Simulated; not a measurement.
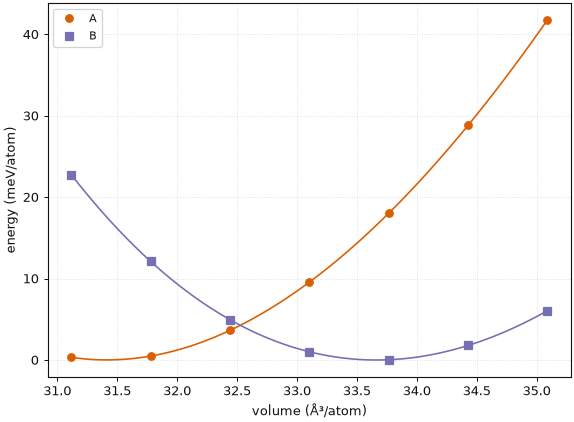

The figure compares two calculations of the energy against volume, each curve from its own zero. The first is for Gd, space group P6_3/mmc (No. 194).

The cell holds 2 atoms.

Calculation: plane-wave DFT, collinear spins; energies at scaled volumes of the given cell, shape and fractions fixed, counted from the fit's minimum, third-order Birch-Murnaghan fit. Level: PBE, collinear spin.

- k mesh: 8×8×5
- occupations: Fermi–Dirac
- smearing width: 0.05 eV
- potentials: built-in PAW
- wave cutoff: 420 eV
- density cutoff: 1680 eV

In the second, the level changes from PBE to PBEsol.

Which of A and B is the second calculation, and what did the change do?

Answer. A. The equilibrium volume falls from 33.66 to 31.41 Å³/atom (−6.7 %) and the bulk modulus rises from 34.0 to 36.1 GPa (+6.2 %).

For both, limits of the calculation: shape and atomic fractions are frozen while scaling, which makes layered, chain and framework solids too stiff.

V0 and the bulk modulus come from third-order Birch–Murnaghan fits.

Timing: 16 timed runs behind this (inputs of 2 atoms) took 3.2 to 63 s of wall time each (median 8.4 s), on 1 to 2 threads of Intel Xeon Platinum 8488C (Sapphire Rapids) or Intel Xeon at 2.3 GHz. The hosts were shared, and the program was a development build.
